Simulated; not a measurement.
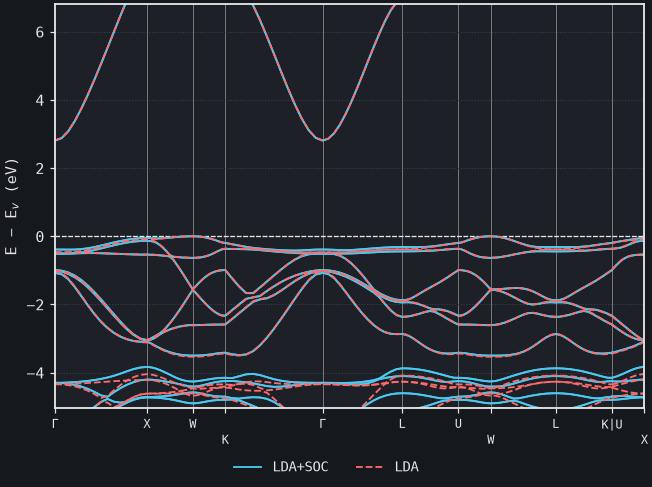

Band structures of fluorite-type CdF₂, space group Fm-3m (No. 225), 3 atoms in the primitive cell (cubic a = 5.388 Å), by two methods on the same cell. Each is counted from its own valence-band top.

> How do the methods compare?

The gap hardly changes: LDA+SOC gives a gap of 2.81 eV along the path and LDA gives a gap of 2.81 eV along the path.

Settings. LDA+SOC: built-in PAW, spin-orbit coupling, no magnetisation, 7×7×7 k mesh, 420 eV cutoff, Fermi-Dirac smearing of 0.05 eV. LDA: built-in PAW, no spin polarisation, no spin-orbit coupling, 9×9×9 k mesh, 420 eV cutoff, Fermi-Dirac smearing of 0.05 eV.

The cell is at −6 GPa in LDA and −6 GPa in LDA+SOC. The PAW data sets were made with another functional. LDA, GGA and most meta-GGA functionals understate gaps.

Wall time of the runs with 3 atoms in the input: LDA band structure, 0.8 s; LDA band structure with spin-orbit coupling, 6.7 s. They ran on 2 threads of AMD EPYC 9R45 (Zen 5). This isn't a like-for-like benchmark. The hosts were shared, and the program was a development build.
